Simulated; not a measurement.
## C24H: geometry relaxation (part 1 of 3)

- system: C24H (slab, 25 atoms in the cell)
- method: DFT PBE+D3(BJ), scalar-relativistic, plane waves, PAW, no spin polarisation

The structure derives from a Materials Project entry. The input holds or restrains some coordinates.

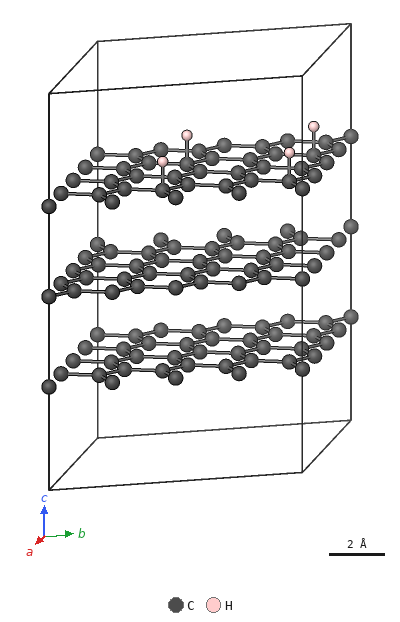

Figure 1. The input geometry (ball-and-stick view of the 2 × 2 repeat of the cell, with the vacuum cut short, seen slightly off an axis). An atom can appear more than once, as a periodic image. Near neighbours in the periodic cell (some may lie outside the picture): C has 3 C at 1.42 Å; C has 3 C at 1.42 Å and 1 H at 1.08 Å; H has 1 C at 1.08 Å.

**The input**
```yaml
crystal:
  lattice:
    - [4.9299480855, 0.0, 0.0]
    - [-2.4649740427, 4.2694602813, 0.0]
    - [0.0, 0.0, 25.7441729792]
  atoms:
    - { symbol: C, position: [0.0, 0.0, 0.3301718026] }
    - { symbol: C, position: [0.0, 0.5, 0.3301718026] }
    - { symbol: C, position: [0.5, 0.0, 0.3301718026] }
    - { symbol: C, position: [0.5, 0.5, 0.3301718026] }
    - { symbol: C, position: [0.1666666667, 0.3333333333, 0.3301718026] }
    - { symbol: C, position: [0.1666666667, 0.8333333333, 0.3301718026] }
    - { symbol: C, position: [0.6666666667, 0.3333333333, 0.3301718026] }
    - { symbol: C, position: [0.6666666667, 0.8333333333, 0.3301718026] }
    - { symbol: C, position: [0.0, 0.0, 0.4611562585] }
    - { symbol: C, position: [0.0, 0.5, 0.4611562585] }
    - { symbol: C, position: [0.5, 0.0, 0.4611562585] }
    - { symbol: C, position: [0.5, 0.5, 0.4611562585] }
    - { symbol: C, position: [0.3333333333, 0.1666666667, 0.4611562585] }
    - { symbol: C, position: [0.3333333333, 0.6666666667, 0.4611562585] }
    - { symbol: C, position: [0.8333333333, 0.1666666667, 0.4611562585] }
    - { symbol: C, position: [0.8333333333, 0.6666666667, 0.4611562585] }
    - { symbol: C, position: [0.0, 0.0, 0.5921407144] }
    - { symbol: C, position: [0.0, 0.5, 0.5921407144] }
    - { symbol: C, position: [0.5, 0.0, 0.5921407144] }
    - { symbol: C, position: [0.5, 0.5, 0.5921407144] }
    - { symbol: C, position: [0.1666666667, 0.3333333333, 0.5921407144] }
    - { symbol: C, position: [0.1666666667, 0.8333333333, 0.5921407144] }
    - { symbol: C, position: [0.6666666667, 0.3333333333, 0.5921407144] }
    - { symbol: C, position: [0.6666666667, 0.8333333333, 0.5921407144] }
    - { symbol: H, position: [0.6666666667, 0.8333333333, 0.6340919552] }
basis:
  ecutwfc: 420
kpoints:
  mp_grid: { grid: [6, 6, 1] }
hamiltonian:
  xc: pbe
  dispersion: d3bj
scf:
  occupations: { method: gaussian, width: 0.1 }
output:
  forces: true
  eigenvalues: true
  write_density: true
  write_potential: true
  elf: true
  volumetric_format: npy
relax:
  adjacent_minimum: "off"
  f_tol: 0.03
  max_steps: 70
  constraints: [{ sites: [0, 1, 2, 3, 4, 5, 6, 7] }]
efield:
  axis: 3
  dipole_correction: true
```

Machine: 2 threads of Intel Xeon (Granite Rapids), 32 GiB of memory available, shared host.

Launched with:
```bash
dft run input.yaml --threads 2 --pin off --max-ram 5120MiB --backend cpu --events-out ev --progress --plain --runs-dir out
```

**Output**
```
Engine: dft, x86_64-unknown-linux-gnu
Pseudopotentials: kind: paw
Pseudopotential: C, paw, valence charge 4, recommended cutoff 420 eV (normal), C.paw
Pseudopotential: H, paw, valence charge 1, recommended cutoff 420 eV (normal), H.paw
Functional definition: PBE
  parameter kappa = 0.804
  parameter beta = 0.06672455060314922
  exchange = pbe_x(kappa = kappa, mu = beta*pi^2/3)
  correlation = pbe_c(beta = beta)
Crystal: 25 atoms, lattice volume = 541.869 Å³
Basis set: ecut = 420 eV, 10581 PW (Γ), exchange–correlation on 72×72×360 points (8 copies of the dense FFT grid, shifted against one another)
Bands: 74, of which v1, the nominal top of the filled ones, is band 49 counted from 1 (48 counted from 0)
Symmetry: 6 space group operations
Space group: P3m1 (ITA 156), of the structure as read, at distance tolerance 8.2e-5 Å
k-points: 7 of 36 (time reversal used)
Non-local potential: C, projectors of the file, l = 0: 2, l = 1: 2, l = 2: 1
Non-local potential: H, projectors of the file, l = 0: 2, l = 1: 1
PAW form: soft (Blöchl's): semilocal exchange-correlation on the pseudo side does not see the compensation charge
PAW one-centre angular grid: C, 110 points (default); XC on 64 Gauss nodes
PAW one-centre angular grid: H, 110 points (default); XC on 64 Gauss nodes
Initial density: superposition of atomic densities (neutral atoms: chi_scale 0, normalization atom), corrected by the library's trained network
Initial wavefunctions: pseudopotential atomic-orbital guess
Functional: x = pbe(κ = 0.804, μ = 0.2195149727645171), c = pbe(β = 0.06672455060314922)
SCF iter   1: F=—  HF=-6039.083099 eV  |F-HF|=—  |Δ(HF+E_count)|=         —  Δρ=3.79e-3  dr2=7.04e-1  ethr=1.77e-3  p=0.010 e·Å  D=3.33e-3 V/Å  ΔV_dip=-0.09 eV  dr2_dipole=2.85e-1  V_vac-E_F(+/−)=3.96/4.04 eV  ⟨swp⟩=14.7  Hψ=4097  notcnv=0  defer=58
efield: sawtooth ramp at fractional position 0.9321 (placed from the atoms, in the widest stretch of the axis that holds none; the zero of the levels goes with the place), width 0.1000; the density the first Hamiltonian is built on has a dipole p = 0.010 e·Å; the dipole correction subtracts the counter field D = 3.33e-3 V/Å, which shifts the + side's vacuum level by -0.09 eV against the − side's; the planar-averaged density in the ramp window peaks in size at 2.6e-5 e/Å³
preconditioner: auto → LDOS  [insulator: Δε(μ)=0.112 eV  Ē_g=14.912 eV  σ=0.100 eV  W_gap=0.57  n_scr=82 (ndim 8)  ℏωp=15.7 eV  f_vac=0.591  D(μ)=5.38/eV (n_scr^D=10)  ε∞_Penn≈2.1  β→1.0]
SCF iter   2: F=—  HF=-6039.024822 eV  |F-HF|=—  |Δ(HF+E_count)|=   5.83e-2  Δρ=3.16e-3  dr2=2.37e-1  ethr=7.26e-4  p=0.155 e·Å  D=5.16e-2 V/Å  ΔV_dip=-1.33 eV  dr2_dipole=3.80e-2  V_vac-E_F(+/−)=3.15/4.47 eV  ⟨swp⟩=2.7  Hψ=684  notcnv=0  defer=123
SCF iter   3: F=—  HF=-6039.050378 eV  |F-HF|=—  |Δ(HF+E_count)|=   2.56e-2  Δρ=2.50e-3  dr2=2.99e-1  ethr=2.44e-4  p=0.048 e·Å  D=1.59e-2 V/Å  ΔV_dip=-0.41 eV  dr2_dipole=1.42e-1  V_vac-E_F(+/−)=3.13/3.54 eV  ⟨swp⟩=2.3  Hψ=778  notcnv=0  defer=123
SCF iter   4: F=—  HF=-6038.993408 eV  |F-HF|=—  |Δ(HF+E_count)|=   5.70e-2  Δρ=1.28e-3  dr2=7.34e-2  ethr=2.44e-4  p=0.139 e·Å  D=4.63e-2 V/Å  ΔV_dip=-1.19 eV  dr2_dipole=3.05e-2  V_vac-E_F(+/−)=3.00/4.19 eV  ⟨swp⟩=2.1  Hψ=716  notcnv=0  defer=117
SCF iter   5: F=—  HF=-6038.990882 eV  |F-HF|=—  |Δ(HF+E_count)|=   2.53e-3  Δρ=1.22e-3  dr2=5.82e-2  ethr=7.57e-5  p=0.172 e·Å  D=5.73e-2 V/Å  ΔV_dip=-1.47 eV  dr2_dipole=1.96e-2  V_vac-E_F(+/−)=2.86/4.33 eV  ⟨swp⟩=1.1  Hψ=390  notcnv=0  defer=117
SCF iter   6: F=—  HF=-6038.988445 eV  |F-HF|=—  |Δ(HF+E_count)|=   2.44e-3  Δρ=8.06e-4  dr2=4.88e-3  ethr=6.00e-5  p=0.160 e·Å  D=5.35e-2 V/Å  ΔV_dip=-1.38 eV  dr2_dipole=9.56e-7  V_vac-E_F(+/−)=2.87/4.25 eV  ⟨swp⟩=1.0  Hψ=388  notcnv=0  defer=117
SCF iter   7: F=—  HF=-6038.987801 eV  |F-HF|=—  |Δ(HF+E_count)|=   6.44e-4  Δρ=5.60e-4  dr2=2.31e-3  ethr=5.03e-6  p=0.163 e·Å  D=5.45e-2 V/Å  ΔV_dip=-1.40 eV  dr2_dipole=2.88e-5  V_vac-E_F(+/−)=2.86/4.26 eV  ⟨swp⟩=2.1  Hψ=706  notcnv=0  defer=116
SCF iter   8: F=—  HF=-6038.988341 eV  |F-HF|=—  |Δ(HF+E_count)|=   5.41e-4  Δρ=6.60e-4  dr2=1.98e-2  ethr=2.38e-6  p=0.173 e·Å  D=5.77e-2 V/Å  ΔV_dip=-1.48 eV  dr2_dipole=7.92e-3  V_vac-E_F(+/−)=2.83/4.32 eV  ⟨swp⟩=2.0  Hψ=614  notcnv=0  defer=116  recentre
SCF iter   9: F=—  HF=-6038.987367 eV  |F-HF|=—  |Δ(HF+E_count)|=   9.74e-4  Δρ=2.10e-4  dr2=3.16e-4  ethr=2.38e-6  p=0.165 e·Å  D=5.52e-2 V/Å  ΔV_dip=-1.42 eV  dr2_dipole=5.14e-7  V_vac-E_F(+/−)=2.85/4.27 eV  ⟨swp⟩=2.1  Hψ=497  notcnv=0  defer=116
SCF iter  10: F=—  HF=-6038.987455 eV  |F-HF|=—  |Δ(HF+E_count)|=   8.79e-5  Δρ=1.80e-4  dr2=2.51e-3  ethr=3.25e-7  p=0.164 e·Å  D=5.46e-2 V/Å  ΔV_dip=-1.41 eV  dr2_dipole=1.05e-3  V_vac-E_F(+/−)=2.85/4.26 eV  ⟨swp⟩=2.0  Hψ=706  notcnv=0  defer=116  recentre
SCF iter  11: F=—  HF=-6038.987374 eV  |F-HF|=—  |Δ(HF+E_count)|=   8.12e-5  Δρ=6.25e-5  dr2=1.44e-4  ethr=3.25e-7  p=0.167 e·Å  D=5.56e-2 V/Å  ΔV_dip=-1.43 eV  dr2_dipole=5.91e-5  V_vac-E_F(+/−)=2.84/4.28 eV  ⟨swp⟩=2.0  Hψ=497  notcnv=0  defer=116
SCF iter  12: F=-6038.987367 eV  HF=-6038.987370 eV  |F-HF|=2.48e-6  |Δ(HF+E_count)|=   4.28e-6  Δρ=1.95e-5  dr2=5.42e-6  ethr=2.32e-8  p=0.166 e·Å  D=5.54e-2 V/Å  ΔV_dip=-1.43 eV  dr2_dipole=1.72e-6  V_vac-E_F(+/−)=2.85/4.27 eV  ⟨swp⟩=38.9  Hψ=6106  notcnv=0
SCF 1 converged in 12 iterations: F = -6038.987367 eV  dr2 = 5.42e-6
  greatest PAW one-centre occupation: 0.683 electrons in one spin orbital (limit 2), on the C atom at site 23 (counted from 0), in its partial waves of l = 0
relax step   1: F+E_penalty+E_count = -6038.98736703 eV  Δ(F+E_penalty+E_count) = +0.000e0 eV  max|allowed force component| = 2.938e0 eV/Å  Δτ_max = 0.0000 Å  (12 SCF iters, dr2 threshold 2.25e-5 eV, accepted)
Initial density: handed on by an earlier stage of this run
Initial wavefunctions: those handed on with the density
iter 1 solved again at ethr=1.07e-3 eV; its pass at ethr=3.10e-3 eV (dr2=1.03e0 eV) is discarded
SCF iter   1: F=—  HF=-6039.793959 eV  |F-HF|=—  |Δ(HF+E_count)|=         —  Δρ=1.23e-2  dr2=1.04e0  ethr=1.07e-3  p=0.166 e·Å  D=5.54e-2 V/Å  ΔV_dip=-1.43 eV  dr2_dipole=1.49e-1  V_vac-E_F(+/−)=3.05/4.47 eV  ⟨swp⟩=1.0  Hψ=1932  notcnv=0  defer=123
efield: sawtooth ramp at fractional position 0.9321 (handed on by an earlier solve), width 0.1000; the density the first Hamiltonian is built on has a dipole p = 0.166 e·Å; the dipole correction subtracts the counter field D = 5.54e-2 V/Å, which shifts the + side's vacuum level by -1.43 eV against the − side's; the planar-averaged density in the ramp window peaks in size at 7.9e-7 e/Å³
preconditioner: auto → LDOS  [metal: Δε(μ)=0.091 eV  Ē_g=14.652 eV  σ=0.100 eV  W_gap=0.43  n_scr=82 (ndim 8)  ℏωp=15.7 eV  f_vac=0.595  D(μ)=6.86/eV (n_scr^D=30)  β→1.0]
SCF iter   2: F=—  HF=-6039.641357 eV  |F-HF|=—  |Δ(HF+E_count)|=   1.53e-1  Δρ=6.05e-3  dr2=3.70e-1  ethr=1.07e-3  p=0.140 e·Å  D=4.67e-2 V/Å  ΔV_dip=-1.20 eV  dr2_dipole=1.30e-2  V_vac-E_F(+/−)=3.02/4.22 eV  ⟨swp⟩=3.0  Hψ=758  notcnv=0  defer=123
SCF iter   3: F=—  HF=-6039.592092 eV  |F-HF|=—  |Δ(HF+E_count)|=   4.93e-2  Δρ=2.79e-3  dr2=6.63e-2  ethr=3.82e-4  p=0.146 e·Å  D=4.89e-2 V/Å  ΔV_dip=-1.26 eV  dr2_dipole=1.33e-2  V_vac-E_F(+/−)=3.04/4.30 eV  ⟨swp⟩=2.0  Hψ=847  notcnv=0  defer=131
SCF iter   4: F=—  HF=-6039.590107 eV  |F-HF|=—  |Δ(HF+E_count)|=   1.98e-3  Δρ=1.95e-3  dr2=3.12e-2  ethr=6.83e-5  p=0.147 e·Å  D=4.89e-2 V/Å  ΔV_dip=-1.26 eV  dr2_dipole=5.32e-3  V_vac-E_F(+/−)=3.05/4.31 eV  ⟨swp⟩=2.0  Hψ=658  notcnv=0  defer=131
SCF iter   5: F=—  HF=-6039.587607 eV  |F-HF|=—  |Δ(HF+E_count)|=   2.50e-3  Δρ=1.34e-3  dr2=1.38e-2  ethr=3.21e-5  p=0.141 e·Å  D=4.70e-2 V/Å  ΔV_dip=-1.21 eV  dr2_dipole=1.73e-4  V_vac-E_F(+/−)=3.07/4.28 eV  ⟨swp⟩=2.0  Hψ=602  notcnv=0  defer=131
SCF iter   6: F=—  HF=-6039.585993 eV  |F-HF|=—  |Δ(HF+E_count)|=   1.61e-3  Δρ=8.64e-4  dr2=6.44e-3  ethr=1.42e-5  p=0.139 e·Å  D=4.63e-2 V/Å  ΔV_dip=-1.19 eV  dr2_dipole=8.93e-5  V_vac-E_F(+/−)=3.09/4.29 eV  ⟨swp⟩=2.0  Hψ=611  notcnv=0  defer=131
SCF iter   7: F=—  HF=-6039.584914 eV  |F-HF|=—  |Δ(HF+E_count)|=   1.08e-3  Δρ=5.71e-4  dr2=1.85e-3  ethr=6.64e-6  p=0.134 e·Å  D=4.46e-2 V/Å  ΔV_dip=-1.15 eV  dr2_dipole=2.64e-6  V_vac-E_F(+/−)=3.14/4.29 eV  ⟨swp⟩=2.0  Hψ=714  notcnv=0  defer=131
SCF iter   8: F=—  HF=-6039.584480 eV  |F-HF|=—  |Δ(HF+E_count)|=   4.33e-4  Δρ=2.06e-4  dr2=2.52e-4  ethr=1.90e-6  p=0.132 e·Å  D=4.42e-2 V/Å  ΔV_dip=-1.14 eV  dr2_dipole=2.70e-8  V_vac-E_F(+/−)=3.15/4.29 eV  ⟨swp⟩=2.0  Hψ=765  notcnv=0  defer=131
SCF iter   9: F=—  HF=-6039.584671 eV  |F-HF|=—  |Δ(HF+E_count)|=   1.91e-4  Δρ=8.25e-5  dr2=6.92e-5  ethr=2.60e-7  p=0.131 e·Å  D=4.36e-2 V/Å  ΔV_dip=-1.12 eV  dr2_dipole=1.45e-5  V_vac-E_F(+/−)=3.16/4.28 eV  ⟨swp⟩=2.0  Hψ=688  notcnv=0  defer=131
SCF iter  10: F=-6039.584681 eV  HF=-6039.584674 eV  |F-HF|=7.12e-6  |Δ(HF+E_count)|=   2.84e-6  Δρ=5.37e-5  dr2=1.71e-5  ethr=7.13e-8  p=0.131 e·Å  D=4.37e-2 V/Å  ΔV_dip=-1.12 eV  dr2_dipole=3.08e-7  V_vac-E_F(+/−)=3.16/4.29 eV  ⟨swp⟩=28.0  Hψ=5978  notcnv=0
SCF 2 converged in 10 iterations: F = -6039.584681 eV  dr2 = 1.71e-5
[... from here on the iterations of each SCF are left out, up to the last one ...]
relax step   2: F+E_penalty+E_count = -6039.58468080 eV  Δ(F+E_penalty+E_count) = -5.973e-1 eV  max|allowed force component| = 1.432e0 eV/Å  Δτ_max = 0.0899 Å  (10 SCF iters, dr2 threshold 1.00e-4 eV, accepted)
efield: sawtooth ramp at fractional position 0.9321 (handed on by an earlier solve), width 0.1000; the density the first Hamiltonian is built on has a dipole p = 0.131 e·Å; the dipole correction subtracts the counter field D = 4.37e-2 V/Å, which shifts the + side's vacuum level by -1.12 eV against the − side's; the planar-averaged density in the ramp window peaks in size at 7.1e-7 e/Å³
preconditioner: auto → LDOS  [metal: Δε(μ)=0.073 eV  Ē_g=14.603 eV  σ=0.100 eV  W_gap=0.39  n_scr=82 (ndim 8)  ℏωp=15.7 eV  f_vac=0.593  D(μ)=6.88/eV (n_scr^D=30)  β→1.0]
SCF 3 converged in 15 iterations: F = -6039.792774 eV  dr2 = 4.09e-5
relax step   3: F+E_penalty+E_count = -6039.79277395 eV  Δ(F+E_penalty+E_count) = -2.081e-1 eV  max|allowed force component| = 9.026e-1 eV/Å  Δτ_max = 0.1947 Å  (15 SCF iters, dr2 threshold 1.00e-4 eV, accepted)
efield: sawtooth ramp at fractional position 0.9321 (handed on by an earlier solve), width 0.1000; the density the first Hamiltonian is built on has a dipole p = 0.079 e·Å; the dipole correction subtracts the counter field D = 2.62e-2 V/Å, which shifts the + side's vacuum level by -0.68 eV against the − side's; the planar-averaged density in the ramp window peaks in size at 1.3e-6 e/Å³
preconditioner: auto → LDOS  [metal: Δε(μ)=0.057 eV  Ē_g=14.679 eV  σ=0.100 eV  W_gap=0.31  n_scr=82 (ndim 8)  ℏωp=15.7 eV  f_vac=0.593  D(μ)=8.61/eV (n_scr^D=54)  β→1.0]
SCF 4 converged in 6 iterations: F = -6039.795227 eV  dr2 = 4.66e-5
relax step   4: F+E_penalty+E_count = -6039.79522678 eV  Δ(F+E_penalty+E_count) = -2.453e-3 eV  max|allowed force component| = 5.159e-1 eV/Å  Δτ_max = 0.0398 Å  (6 SCF iters, dr2 threshold 1.00e-4 eV, accepted)
efield: sawtooth ramp at fractional position 0.9321 (handed on by an earlier solve), width 0.1000; the density the first Hamiltonian is built on has a dipole p = 0.088 e·Å; the dipole correction subtracts the counter field D = 2.94e-2 V/Å, which shifts the + side's vacuum level by -0.76 eV against the − side's; the planar-averaged density in the ramp window peaks in size at 7.5e-7 e/Å³
preconditioner: auto → LDOS  [metal: Δε(μ)=0.052 eV  Ē_g=14.715 eV  σ=0.100 eV  W_gap=0.28  n_scr=82 (ndim 8)  ℏωp=15.7 eV  f_vac=0.586  D(μ)=7.36/eV (n_scr^D=42)  β→1.0]
SCF 5 converged in 10 iterations: F = -6039.799158 eV  dr2 = 2.33e-5
```
